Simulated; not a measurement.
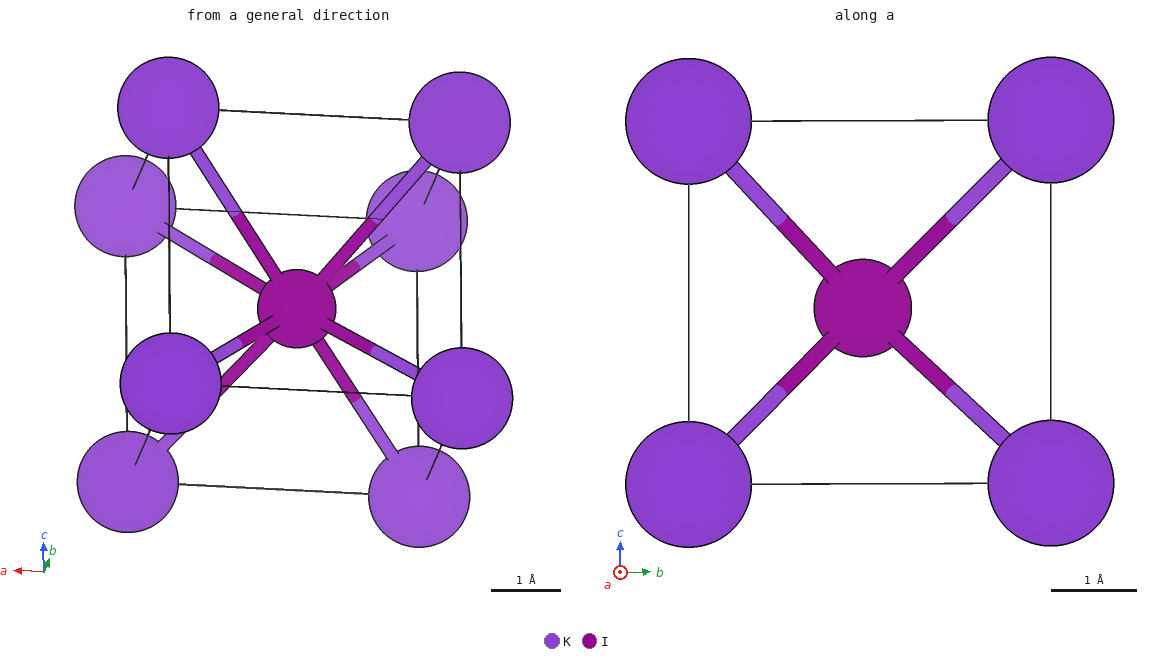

A ball-and-stick picture of a crystal structure, seen from a general direction and along the a axis. One unit cell is framed, with atoms on its boundary repeated.

Cell dimensions are a = 4.300 Å, b = 4.263 Å, c = 4.273 Å, α = 89.80°, β = 89.52°, γ = 89.87°.

Treated as bonds: I–K up to 4.45 Å (cut-off distances).

### What is the chemical formula?

KI. The cell holds 1 K, 1 I, counting shared atoms by their share.

### Give the coordination environment of I.

Eight K in a distorted cubic arrangement at about 3.6 to 3.8 Å.

### How far does the bonding extend?

The bonds build a three-dimensional framework.

### Which symmetric structure lies closest to this one?

It is a distorted form of a primitive cubic structure, space group Pm-3m (No. 221) within 0.25 Å: caesium chloride (CsCl, B2) type.

The starting point was a structure listed in the Materials Project. The cell was then strained or its atoms displaced on purpose. It went into a calculation with the program.

The PBE single point behind this (2 atoms in its input) took 25 s (wall time) on one thread (processor not recorded). Command: `dft run input.yaml --threads 1 --pin off --max-ram 1331MiB --backend cpu --events-out ev --progress --plain --runs-dir out`. The program was a development build.
